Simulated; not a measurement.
# Geometry relaxation of ZnMo16 (part 3 of 3)

Continued. System: ZnMo16 (slab, 17 atoms in the cell). Method: DFT PBE+D3(BJ), scalar-relativistic, plane waves, PAW, no spin polarisation; cutoff 420 eV, 6×6×1 k-mesh, Gaussian smearing of 0.1 eV. The structure derives from an entry of the Crystallography Open Database. The input holds or restrains some coordinates. It belongs to a series of runs on one base structure; here: Zn put at a hollow Mo-Mo-Mo site.

**Output, continued**
```
  k-point 12: bands = ["-56.1668", "-56.1587", "-56.0937", "-56.0888", "-56.0588", "-56.0359", "-56.0203", "-56.0042", "-55.8870", "-55.8866", "-55.8799", "-55.8770", "-55.8729", "-55.8687", "-55.7515", "-55.7493", "-30.6672", "-30.6610", "-30.6503", "-30.6488", "-30.6405", "-30.6243", "-30.3731", "-30.3684", "-30.3528", "-30.3346", "-30.3255", "-30.3124", "-30.2867", "-30.2795", "-30.2437", "-30.2332", "-30.2315", "-30.2301", "-30.1594", "-30.1583", "-30.1116", "-30.1075", "-30.0277", "-30.0110", "-29.9912", "-29.9770", "-29.9735", "-29.9566", "-29.9536", "-29.9443", "-29.9421", "-29.9400", "-29.9025", "-29.8912", "-29.8554", "-29.8495", "-29.8428", "-29.8141", "-29.7547", "-29.7535", "-29.7339", "-29.7275", "-29.7092", "-29.6706", "-29.6566", "-29.6366", "-29.6088", "-29.5458", "-2.0296", "-2.0146", "-1.9491", "-1.8806", "-1.8448", "0.0172", "0.1508", "0.6021", "0.7819", "0.8457", "1.1069", "1.1323", "1.2150", "1.2788", "1.2924", "1.3626", "1.5326", "1.5515", "1.7843", "1.7964", "1.8637", "1.8844", "1.9989", "2.0387", "2.0638", "2.1085", "2.2472", "2.2997", "2.4405", "2.5078", "2.5159", "2.7424", "2.8357", "2.9244", "2.9260", "3.0530", "3.0621", "3.2842", "3.5522", "3.5641", "3.6805", "3.6973", "3.7280", "3.8096", "3.8232", "3.9175", "4.0008", "4.0864", "4.0978", "4.0998", "4.2416", "4.2675", "4.2950", "4.2959", "4.2968", "4.4423", "4.5112", "4.8852", "4.9531", "5.1556", "5.1589", "5.2611", "5.3044", "5.3338", "5.3819", "5.4486", "5.5007", "5.5551", "5.6254", "5.6586", "5.8358", "5.9773", "6.0050", "6.2363", "6.4794", "6.6243", "6.6307", "6.7908"]
--- Relaxed structure (6 steps of the walk, 6 accepted, 0 SCFs on fresh bases) ---
  F+E_penalty+E_count = -82614.82893794 eV   max|allowed force component| = 1.043e-2 eV/Å
  atoms:
    - { symbol: Mo, position: [0.25, 0.24999999999999997, 0.33151076939999996] }
    - { symbol: Mo, position: [0.24999999999999997, 0.75, 0.33151076939999996] }
    - { symbol: Mo, position: [0.75, 0.24999999999999997, 0.33151076939999996] }
    - { symbol: Mo, position: [0.75, 0.75, 0.33151076939999996] }
    - { symbol: Mo, position: [0.5, 0.49999999999999994, 0.4178360784999999] }
    - { symbol: Mo, position: [0.5, 0.0, 0.4178360784999999] }
    - { symbol: Mo, position: [-2.7755575615628914e-17, 0.49999999999999994, 0.4178360784999999] }
    - { symbol: Mo, position: [0.0, 0.0, 0.4178360784999999] }
    - { symbol: Mo, position: [0.7498301791293714, 0.7499831803733216, 0.5043224215967117] }
    - { symbol: Mo, position: [0.74999560644765, 0.25000439355234993, 0.5040720500427122] }
    - { symbol: Mo, position: [0.2499002278097373, 0.7500997721902626, 0.5044894601268237] }
    - { symbol: Mo, position: [0.25001681962667843, 0.25016982087062856, 0.5043224215967117] }
    - { symbol: Mo, position: [0.004389882037760523, -0.004389882037760524, 0.5904001211954869] }
    - { symbol: Mo, position: [-0.005708362802412187, 0.49421923218679864, 0.5877938441777268] }
    - { symbol: Mo, position: [0.5057807678132014, 0.0057083628024121895, 0.5877938441777268] }
    - { symbol: Mo, position: [0.495210605008521, 0.5047893949914791, 0.5903564101002078] }
    - { symbol: Zn, position: [0.2475698378016505, 0.7524301621983494, 0.6681226564188056] }
```

**Trajectory as extended XYZ (Å, eV, eV/Å), 6 frames, from step=1 to step=6**
```
17
Lattice="5.4217 0.0000 0.0000 -1.8072 5.1116 0.0000 0.0000 0.0000 25.6402" Properties=species:S:1:pos:R:3:forces:R:3 step=1 energy=-82614.60465
Mo    0.9036    1.2779    8.5000   -0.0144  -0.0165   0.4339
Mo    0.0000    3.8337    8.5000    0.0059  -0.0041   0.4991
Mo    3.6145    1.2779    8.5000    0.0008  -0.0006   0.5118
Mo    2.7108    3.8337    8.5000    0.0108   0.0191   0.4339
Mo    1.8072    2.5558   10.7134    0.0281  -0.0199  -0.3801
Mo    2.7108    0.0000   10.7134   -0.0261   0.0066  -0.5236
Mo   -0.9036    2.5558   10.7134   -0.0149   0.0224  -0.5236
Mo    0.0000    0.0000   10.7134    0.0276  -0.0195  -0.4564
Mo    2.7108    3.8337   12.9374   -0.1408  -0.1227  -0.2084
Mo    3.6145    1.2779   12.9374    0.0073  -0.0051  -0.0518
Mo    0.0000    3.8337   12.9374    0.0566  -0.0400  -0.0621
Mo    0.9036    1.2779   12.9374    0.0688   0.1736  -0.2084
Mo    0.0000    0.0000   15.0803   -0.0066   0.0046   0.5157
Mo   -0.9036    2.5558   15.0803    0.1167   0.0307   0.3317
Mo    2.7108    0.0000   15.0803    0.0100  -0.1202   0.3317
Mo    1.8072    2.5558   15.0803   -0.2246   0.1588   0.1395
Zn   -0.6024    4.2597   17.4203    0.0950  -0.0672  -0.7847
17
Lattice="5.4217 0.0000 0.0000 -1.8072 5.1116 0.0000 0.0000 0.0000 25.6402" Properties=species:S:1:pos:R:3:forces:R:3 step=2 energy=-82614.73117
Mo    0.9036    1.2779    8.5000   -0.0136  -0.0263   0.4476
Mo    0.0000    3.8337    8.5000    0.0089  -0.0063   0.5370
Mo    3.6145    1.2779    8.5000   -0.0001   0.0000   0.5269
Mo    2.7108    3.8337    8.5000    0.0203   0.0216   0.4476
Mo    1.8072    2.5558   10.7134   -0.0049   0.0035  -0.3748
Mo    2.7108    0.0000   10.7134   -0.0619   0.0347  -0.5051
Mo   -0.9036    2.5558   10.7134   -0.0533   0.0468  -0.5051
Mo    0.0000    0.0000   10.7134    0.0060  -0.0042  -0.3916
Mo    2.6839    3.8200   12.9320    0.2531   0.2309   0.0323
Mo    3.6158    1.2769   12.9372   -0.0417   0.0295   0.0425
Mo   -0.0129    3.8428   12.9496   -0.0295   0.0208  -0.0614
Mo    0.9076    1.3079   12.9320   -0.1333  -0.3156   0.0323
Mo   -0.0036    0.0025   15.1203    0.0002  -0.0002   0.0752
Mo   -0.9193    2.5363   15.1062    0.0748   0.1848   0.0356
Mo    2.7240    0.0213   15.1062   -0.1493  -0.1321   0.0356
Mo    1.7610    2.5885   15.1212   -0.0286   0.0202   0.0283
Zn   -0.5019    4.1886   17.2812    0.1526  -0.1079  -0.4029
17
Lattice="5.4217 0.0000 0.0000 -1.8072 5.1116 0.0000 0.0000 0.0000 25.6402" Properties=species:S:1:pos:R:3:forces:R:3 step=3 energy=-82614.77920
Mo    0.9036    1.2779    8.5000   -0.0082  -0.0133   0.4556
Mo    0.0000    3.8337    8.5000    0.0068  -0.0048   0.5307
Mo    3.6145    1.2779    8.5000    0.0006  -0.0004   0.5272
Mo    2.7108    3.8337    8.5000    0.0098   0.0122   0.4556
Mo    1.8072    2.5558   10.7134    0.0134  -0.0095  -0.3925
Mo    2.7108    0.0000   10.7134   -0.0388   0.0553  -0.5216
Mo   -0.9036    2.5558   10.7134   -0.0651   0.0181  -0.5216
Mo    0.0000    0.0000   10.7134   -0.0119   0.0084  -0.4206
Mo    2.7019    3.8413   12.9305   -0.0432  -0.0997   0.0515
Mo    3.6039    1.2854   12.9377    0.0471  -0.0333  -0.0255
Mo   -0.0026    3.8356   12.9369   -0.1295   0.0916   0.0701
Mo    0.8934    1.2838   12.9305    0.0796   0.0739   0.0515
Mo   -0.0139    0.0098   15.1448   -0.0063   0.0045  -0.1998
Mo   -0.9162    2.5460   15.0983   -0.1319  -0.1097  -0.1945
Mo    2.7159    0.0152   15.0983    0.0594   0.1609  -0.1945
Mo    1.7486    2.5972   15.1213    0.0563  -0.0398   0.0825
Zn   -0.3828    4.1044   17.1463    0.1620  -0.1145   0.2459
17
Lattice="5.4217 0.0000 0.0000 -1.8072 5.1116 0.0000 0.0000 0.0000 25.6402" Properties=species:S:1:pos:R:3:forces:R:3 step=4 energy=-82614.81407
Mo    0.9036    1.2779    8.5000   -0.0076  -0.0110   0.4463
Mo    0.0000    3.8337    8.5000    0.0037  -0.0026   0.5359
Mo    3.6145    1.2779    8.5000    0.0036  -0.0025   0.5091
Mo    2.7108    3.8337    8.5000    0.0078   0.0108   0.4463
Mo    1.8072    2.5558   10.7134    0.0169  -0.0119  -0.4155
Mo    2.7108    0.0000   10.7134   -0.0242   0.0310  -0.5512
Mo   -0.9036    2.5558   10.7134   -0.0372   0.0125  -0.5512
Mo    0.0000    0.0000   10.7134   -0.0063   0.0044  -0.4388
Mo    2.7035    3.8335   12.9294    0.0303   0.0002   0.0053
Mo    3.6137    1.2784   12.9278   -0.0018   0.0013  -0.0114
Mo   -0.0051    3.8373   12.9324   -0.0351   0.0248   0.0361
Mo    0.9013    1.2849   12.9294    0.0100  -0.0286   0.0053
Mo    0.0188   -0.0133   15.1478   -0.0477   0.0338  -0.1401
Mo   -0.9167    2.5286   15.0724   -0.0818  -0.0097   0.0095
Mo    2.7321    0.0214   15.0724   -0.0181   0.0804   0.0095
Mo    1.7510    2.5956   15.1273    0.1021  -0.0722   0.0255
Zn   -0.2199    3.9892   17.1314    0.0850  -0.0601   0.0792
17
Lattice="5.4217 0.0000 0.0000 -1.8072 5.1116 0.0000 0.0000 0.0000 25.6402" Properties=species:S:1:pos:R:3:forces:R:3 step=5 energy=-82614.82764
Mo    0.9036    1.2779    8.5000   -0.0019  -0.0037   0.4533
Mo    0.0000    3.8337    8.5000    0.0006  -0.0004   0.5277
Mo    3.6145    1.2779    8.5000    0.0009  -0.0006   0.5008
Mo    2.7108    3.8337    8.5000    0.0028   0.0030   0.4533
Mo    1.8072    2.5558   10.7134    0.0022  -0.0016  -0.4161
Mo    2.7108    0.0000   10.7134   -0.0079   0.0071  -0.5415
Mo   -0.9036    2.5558   10.7134   -0.0093   0.0051  -0.5415
Mo    0.0000    0.0000   10.7134   -0.0012   0.0009  -0.4271
Mo    2.7077    3.8326   12.9301    0.0233   0.0156   0.0105
Mo    3.6154    1.2773   12.9247   -0.0128   0.0090  -0.0007
Mo   -0.0028    3.8357   12.9384    0.0115  -0.0081  -0.0239
Mo    0.9036    1.2812   12.9301   -0.0069  -0.0271   0.0105
Mo    0.0240   -0.0169   15.1361    0.0357  -0.0253   0.0169
Mo   -0.9225    2.5272   15.0734   -0.0129  -0.0071  -0.0382
Mo    2.7315    0.0274   15.0734    0.0024   0.0146  -0.0382
Mo    1.7764    2.5776   15.1332   -0.0420   0.0297   0.0236
Zn   -0.0566    3.8738   17.1282    0.0156  -0.0110   0.0308
17
Lattice="5.4217 0.0000 0.0000 -1.8072 5.1116 0.0000 0.0000 0.0000 25.6402" Properties=species:S:1:pos:R:3:forces:R:3 step=6 energy=-82614.82894
Mo    0.9036    1.2779    8.5000   -0.0006  -0.0010   0.4513
Mo    0.0000    3.8337    8.5000    0.0003  -0.0002   0.5318
Mo    3.6145    1.2779    8.5000    0.0003  -0.0002   0.5011
Mo    2.7108    3.8337    8.5000    0.0007   0.0009   0.4513
Mo    1.8072    2.5558   10.7134    0.0054  -0.0038  -0.4214
Mo    2.7108    0.0000   10.7134   -0.0015   0.0043  -0.5446
Mo   -0.9036    2.5558   10.7134   -0.0046   0.0000  -0.5446
Mo    0.0000    0.0000   10.7134   -0.0054   0.0038  -0.4239
Mo    2.7100    3.8336   12.9309    0.0052   0.0018  -0.0030
Mo    3.6144    1.2779   12.9245   -0.0014   0.0010   0.0031
Mo   -0.0007    3.8342   12.9352    0.0006  -0.0004   0.0104
Mo    0.9034    1.2788   12.9309    0.0000  -0.0055  -0.0030
Mo    0.0317   -0.0224   15.1380    0.0039  -0.0028  -0.0079
Mo   -0.9241    2.5263   15.0711    0.0002   0.0079   0.0019
Mo    2.7319    0.0292   15.0711   -0.0074  -0.0029   0.0019
Mo    1.7726    2.5803   15.1369   -0.0009   0.0006  -0.0029
Zn   -0.0176    3.8461   17.1308    0.0050  -0.0035  -0.0013
```

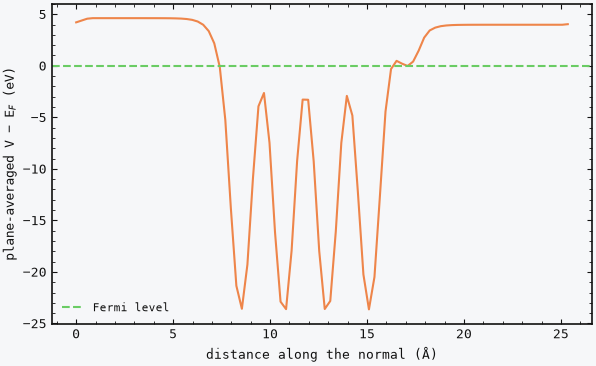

**Figure 1.** Plane average of the electrostatic potential energy of an electron across the cell, from the Fermi level. The vacuum level lies 3.98 eV above the Fermi level on the upper side and 4.62 eV on the lower.

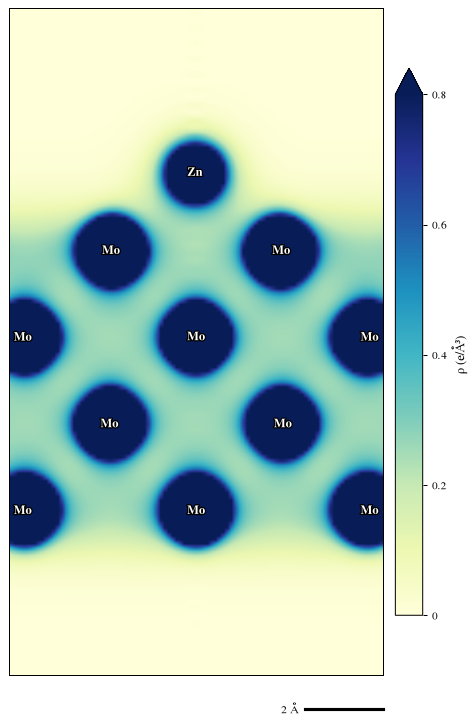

**Figure 2.** Valence pseudo-density on the (110) plane of the calculation cell, a cut from vacuum to vacuum. Zn–Mo (2.93 Å): ρ at the midpoint is about 0.22 e/Å³. The density dies away to nearly zero in the vacuum. The plotted fields are those of the smooth pseudo-waves, so they aren't physical inside the PAW spheres.

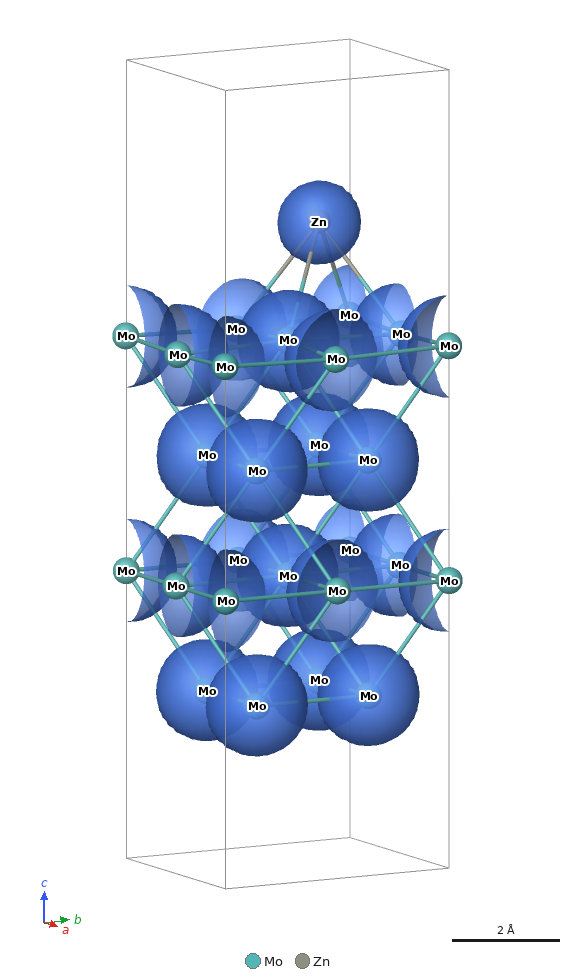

**Figure 3.** Isosurface of the valence charge density (pseudo) at 0.8 e/Å³ (blue), seen slightly off an axis. Sticks mark near contacts. At this value the density breaks into separate islands; it holds about 70 % of the electrons treated as valence (semicore included). It is pinched off along the Zn–Mo (2.61 Å), Mo–Mo (2.64 Å), Mo–Mo (2.70 Å) and Zn–Mo (2.93 Å) contacts. On the grid the lowest density along these lines, outside the cores, is 0.31 e/Å³ (Zn–Mo, 2.61 Å), 0.45 e/Å³ (Mo–Mo, 2.64 Å), 0.41 e/Å³ (Mo–Mo, 2.70 Å) and 0.22 e/Å³ (Zn–Mo, 2.93 Å).

The run was set up as follows.

**Input file**
```yaml
crystal:
  lattice:
    - [5.421694613, 0.0, 0.0]
    - [-1.8072315377, 5.1116227018, 0.0]
    - [0.0, 0.0, 25.6401926715]
  atoms:
    - { symbol: Mo, position: [0.25, 0.25, 0.3315107694] }
    - { symbol: Mo, position: [0.25, 0.75, 0.3315107694] }
    - { symbol: Mo, position: [0.75, 0.25, 0.3315107694] }
    - { symbol: Mo, position: [0.75, 0.75, 0.3315107694] }
    - { symbol: Mo, position: [0.5, 0.5, 0.4178360785] }
    - { symbol: Mo, position: [0.5, 0.0, 0.4178360785] }
    - { symbol: Mo, position: [0.0, 0.5, 0.4178360785] }
    - { symbol: Mo, position: [0.0, 0.0, 0.4178360785] }
    - { symbol: Mo, position: [0.75, 0.75, 0.5045741569] }
    - { symbol: Mo, position: [0.75, 0.25, 0.5045741569] }
    - { symbol: Mo, position: [0.25, 0.75, 0.5045741569] }
    - { symbol: Mo, position: [0.25, 0.25, 0.5045741569] }
    - { symbol: Mo, position: [0.0, 0.0, 0.5881518156] }
    - { symbol: Mo, position: [0.0, 0.5, 0.5881518156] }
    - { symbol: Mo, position: [0.5, 0.0, 0.5881518156] }
    - { symbol: Mo, position: [0.5, 0.5, 0.5881518156] }
    - { symbol: Zn, position: [0.1666666667, 0.8333333333, 0.6794147804] }
basis:
  ecutwfc: 420
kpoints:
  mp_grid: { grid: [6, 6, 1] }
hamiltonian:
  xc: pbe
  dispersion: d3bj
scf:
  occupations: { method: gaussian, width: 0.1 }
output:
  forces: true
  eigenvalues: true
  write_density: true
  write_potential: true
  elf: true
  volumetric_format: npy
relax:
  adjacent_minimum: "off"
  f_tol: 0.03
  max_steps: 70
  constraints: [{ sites: [0, 1, 2, 3, 4, 5, 6, 7] }]
efield:
  axis: 3
  dipole_correction: true
  ramp_width: 0.04
```

Launched with:
```bash
dft run input.yaml --threads 2 --pin off --max-ram 5120MiB --backend cpu --events-out ev --progress --plain --runs-dir out
```

**Summary**

- outcome: converged under the restraints of the input
- electrons treated: 236
- free energy: −82614.8289 eV
- work function, top face: 3.98 eV
- work function, bottom face: 4.62 eV
- Fermi energy: 5.027 eV
- gap on the k-point mesh: none (metallic)
- final volume: 710.58 Å³
- work function (upper face): 3.98 eV
- largest force (length of the vector) at the end, held atoms and coordinates included: 0.545 eV/Å
- hardware: 2 threads of Intel Xeon @ 2.50GHz (Skylake/Cascade Lake), 192 GiB of memory available, shared host
- wall time: 10 min (CPU time 20 min)
- peak memory: 1.9 GiB

**Notes**

The program warns: the exchange-correlation potential is rough where the density is thin.
